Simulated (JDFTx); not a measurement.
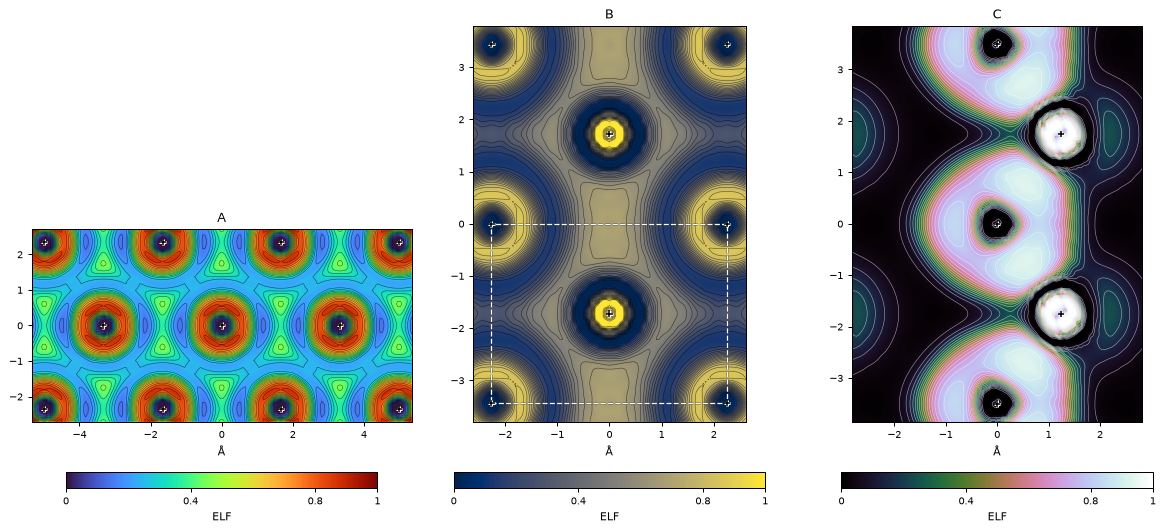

The electron localisation function of 3 systems, each on a plane through atoms (crosses mark nuclei in the plane).

All numbers below come from JDFTx, Kohn-Sham DFT of a periodic cell, PBEsol, PseudoDojo-SR-PBEsol-0.4.1-standard.

System 1: BeS, the (011) plane of the conventional cell. Space group F-43m; computed pressure about −6 GPa in this cell.

```
CELL_PARAMETERS angstrom
4.94512 0.00000 0.00000
0.00000 0.00000 -4.94512
0.00000 4.94512 0.00000
ATOMIC_POSITIONS crystal
S 0.75000 0.75000 0.25000
S 0.25000 0.75000 0.75000
S 0.25000 0.25000 0.25000
S 0.75000 0.25000 0.75000
Be 0.50000 0.50000 0.00000
Be 0.00000 0.50000 0.50000
Be 0.00000 0.00000 0.00000
Be 0.50000 0.00000 0.50000
```

System 2: HfBe₅, the (100) plane of the conventional cell. Space group P6/mmm; a cell that goes back to a database of computed crystals (as listed there, or changed since), not necessarily the ambient phase.

```xyz
6
Lattice="4.5194 0.0000 0.0000 -2.2597 3.9139 0.0000 0.0000 0.0000 3.4397" Properties=species:S:1:pos:R:3 pbc="T T T"
Hf    0.0000    0.0000    0.0000
Be   -1.1299    1.9570    1.7198
Be    1.1299    1.9570    1.7198
Be    2.2597    0.0000    1.7198
Be    2.2597    1.3046    0.0000
Be    0.0000    2.6093    0.0000
```

System 3: Nb, the (011) plane of the conventional cell. Space group Im-3m; computed pressure about −8 GPa in this cell.

```
Nb
1.0
     3.32790    0.00000    0.00000
     0.00000    3.32790    0.00000
     0.00000    0.00000    3.32790
Nb
2
Direct
  0.00000 0.00000 0.00000
  0.50000 0.50000 0.50000
```

> Which map belongs to which system?

Panel A is system 3, Nb: the plane holds Nb. Nb–Nb (2.88 Å): the ELF is about 0.25 at the midpoint: no shared electron pair shows on this line. Panel B is system 2, HfBe₅: the plane holds Hf and Be. Panel C is system 1, BeS: the plane holds S and Be. Be–S (2.14 Å): the ELF peaks at about 0.95 between the atoms; a shared but strongly polarised pair.

Wall time of the runs: PBEsol equation of state (2 atoms), 45 s; PBEsol single point (2 runs), 19 s to 2.6 min each. They ran on one thread of various AMD EPYC, Arm Neoverse and Intel Xeon processors. Launch command of the longest: `jdftx -c 1 -i HfBe5.in -o HfBe5.out`. This isn't a like-for-like benchmark. The hosts were shared with other jobs, which can slow a run.
